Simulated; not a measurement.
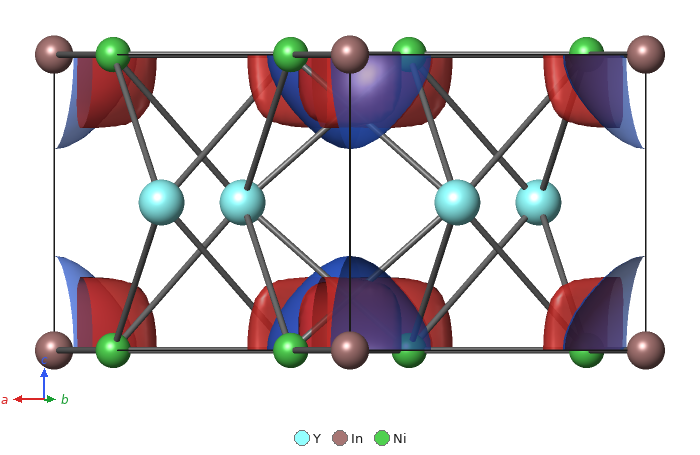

Figure. Y$_{2}$InNi$_{2}$. Density of the crystal less the densities of its In sublattice and of the rest (Y and Ni), each computed alone with the atoms in place (the rest with spin, the In sublattice without): red surfaces at +0.02 and blue ones at −0.02 e/Å³, in the conventional cell seen along [110] (the regions close to the nuclei are left out). Cores are masked to 1.0 Å (Y), 0.9 Å (In) and 0.8 Å (Ni).

Space group Cmmm; computed without spin polarisation. The cell comes from a database of computed structures, not from a measurement.

Computed with DFT PBE, scalar-relativistic, plane waves, PAW.

In a PAW calculation such maps are meaningful between the atoms, not at the nuclei.

```
CELL_PARAMETERS angstrom
3.85469 0.00000 0.00000
0.00000 14.16498 0.00000
0.00000 0.00000 3.71883
ATOMIC_POSITIONS crystal
Y 0.00000 0.63686 0.50000
Y 0.50000 0.13686 0.50000
Y 0.50000 0.86314 0.50000
Y 0.00000 0.36314 0.50000
In 0.50000 0.50000 0.00000
In 0.00000 0.00000 0.00000
Ni 0.50000 0.70004 0.00000
Ni 0.00000 0.20004 0.00000
Ni 0.00000 0.79996 0.00000
Ni 0.50000 0.29996 0.00000
```

### What does the difference density show?

Over the whole cell, outside the masked cores, the largest gain, 0.04 e/Å³, lies 1.4 Å from an indium nucleus and 1.4 Å from a nickel one, and the largest loss lies at the edge of the masked core of In. About 0.5 e is rearranged for each In atom. By Bader's partition In carries −0.86 e, so it takes electrons from the rest. Among metals such charges hang on how the charge between the atoms is shared out.

### What is E(crystal) − E(In sublattice) − E(rest) for each In atom?

E(crystal) − E(In sublattice) − E(rest) is −3.1 eV for each In atom (negative: bound). The references are the frozen sublattices, not the elements, so this isn't a formation energy. A moment in a sublattice run without spin would make it less negative.

Time and hardware: 3 timed runs behind this took 12 s to 2.3 min of wall time each, on 2 threads of Arm Neoverse N1. Launch command: `dft run input.yaml --threads 2 --pin off --max-ram 4096MiB --backend cpu --events-out ev --progress --plain --runs-dir out`. The hosts were shared, and the program was a development build.
